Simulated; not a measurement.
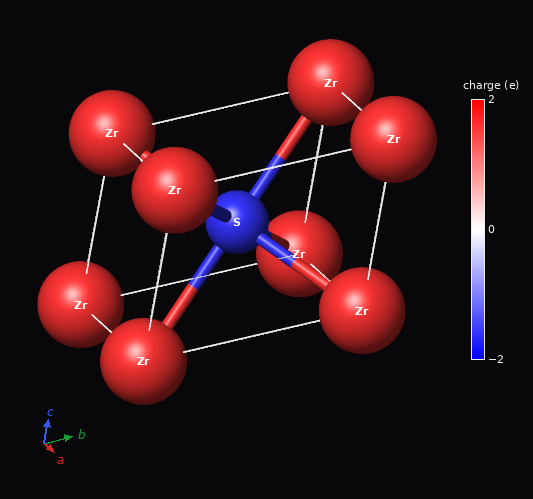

Ball-and-stick drawing of the structure, looking slightly off an axis. The frame is the simulation cell; atoms at its boundary are shown with their periodic copies. The atoms of this ZrS cell are coloured by their Bader charge.

Setup: DFT PBE, scalar-relativistic, plane waves, PAW; a basis cut at 420 eV, a 14×14×14 mesh of k-points, Gaussian smearing of 0.1 eV, no spin polarisation.

Interpret the colouring.

Answer. Most positive: Zr; most negative: S. Charges: about Zr +1.6 e; S -1.6 e.

The initial geometry was a structure as deposited in the Crystallography Open Database. Earlier steps of the study may have refined or changed the cell and positions. A calculation with the program used it as input.

A run of the PBE single point behind this (2 atoms in its input) needed 19 s (wall time) on one thread of Arm Neoverse V1. The host was shared, so the time is rough. The program was a development build.
